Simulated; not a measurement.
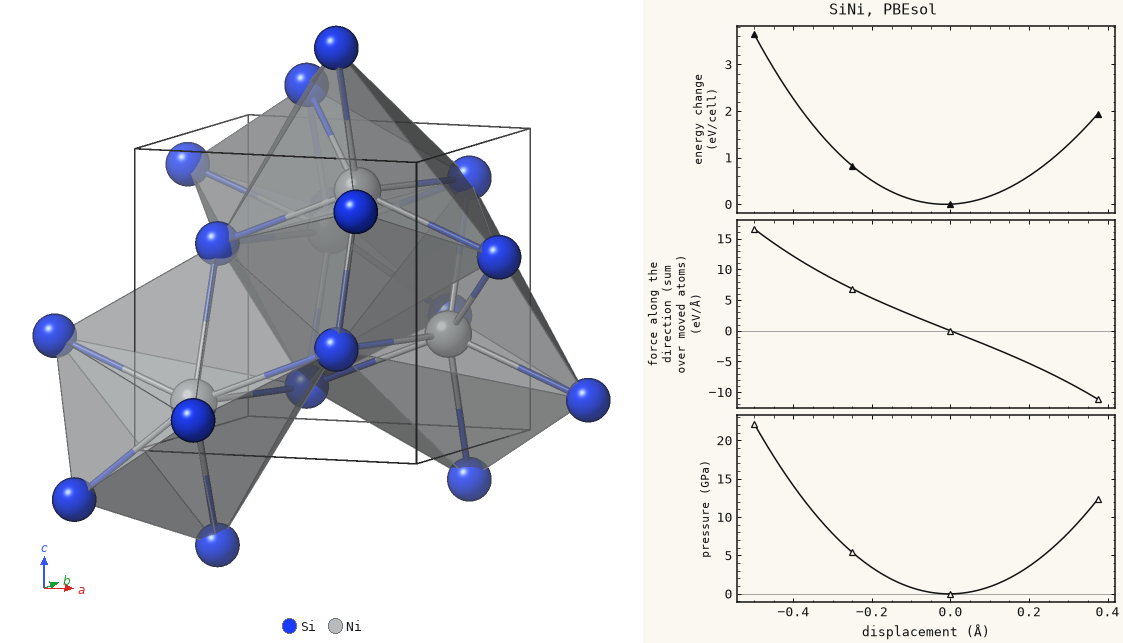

The plot gives the computed energy change, force along the direction (sum over moved atoms) and pressure against displacement for SiNi, space group P2_13 (No. 198). The cell is drawn beside the plot.

Starting cell:
```yaml
crystal:
  lattice:
    - [4.46798, 0.00000, 0.00000]
    - [0.00000, 4.46798, 0.00000]
    - [0.00000, 0.00000, 4.46798]
  atoms:
    - { symbol: Si, position: [0.84646, 0.84646, 0.84646] }
    - { symbol: Si, position: [0.65354, 0.15354, 0.34646] }
    - { symbol: Si, position: [0.34646, 0.65354, 0.15354] }
    - { symbol: Si, position: [0.15354, 0.34646, 0.65354] }
    - { symbol: Ni, position: [0.14899, 0.14899, 0.14899] }
    - { symbol: Ni, position: [0.35101, 0.85101, 0.64899] }
    - { symbol: Ni, position: [0.64899, 0.35101, 0.85101] }
    - { symbol: Ni, position: [0.85101, 0.64899, 0.35101] }
```

How it was computed, with an electronic-structure code: all atoms of one element of a crystal moved along a line, all else fixed, by plane-wave density functional theory with PAW datasets, free energies less that of the undisturbed cell, pressure positive in compression; scalar-relativistic. Level: PBEsol, no spin polarisation.

wave cutoff 420 eV; k mesh 10×10×10; occupations Gaussian; smearing width 0.15 eV; k shift (0, 0, 0) (mesh steps); start relaxed; moved element Ni; direction (0.7071, −0.7071, 0) (Cartesian unit vector).

Does the undistorted structure sit at the bottom of the curve?

Answer. Yes: the energy rises on both sides of the starting structure, which is therefore a minimum along this path.

What does the force along the direction (sum over moved atoms) do across the range?

Answer. It falls from 16.6 eV/Å at displacement −0.500 Å to −11.1 eV/Å at 0.375 Å, and changes sign near 0.00 Å.

Keep in mind: no spin polarisation, a magnetic state may lie lower.

The computed values:

```json
{"displacement (Å)": "-0.500", "energy change (eV/cell)": "3.65", "force along the direction (sum over moved atoms) (eV/Å)": "16.6", "pressure (GPa)": "22.2"}
{"displacement (Å)": "-0.250", "energy change (eV/cell)": "0.82", "force along the direction (sum over moved atoms) (eV/Å)": "6.8", "pressure (GPa)": "5.4"}
{"displacement (Å)": "0.000", "energy change (eV/cell)": "0.00", "force along the direction (sum over moved atoms) (eV/Å)": "0.0", "pressure (GPa)": "0.0"}
{"displacement (Å)": "0.375", "energy change (eV/cell)": "1.93", "force along the direction (sum over moved atoms) (eV/Å)": "-11.1", "pressure (GPa)": "12.3"}
```

Timing: 4 of the runs behind this (PBEsol single point; inputs of 8 atoms) took 14 s to 2.6 min of wall time each, on 2 threads of Intel Xeon Platinum 8259CL (Skylake/Cascade Lake) or virtual AMD Turin (Zen 5). Launch command: `dft run input.yaml --threads 2 --pin off --max-ram 5120MiB --backend cpu --events-out ev --progress --plain --runs-dir out`. The hosts were shared, so the times are rough. The program was a development build.
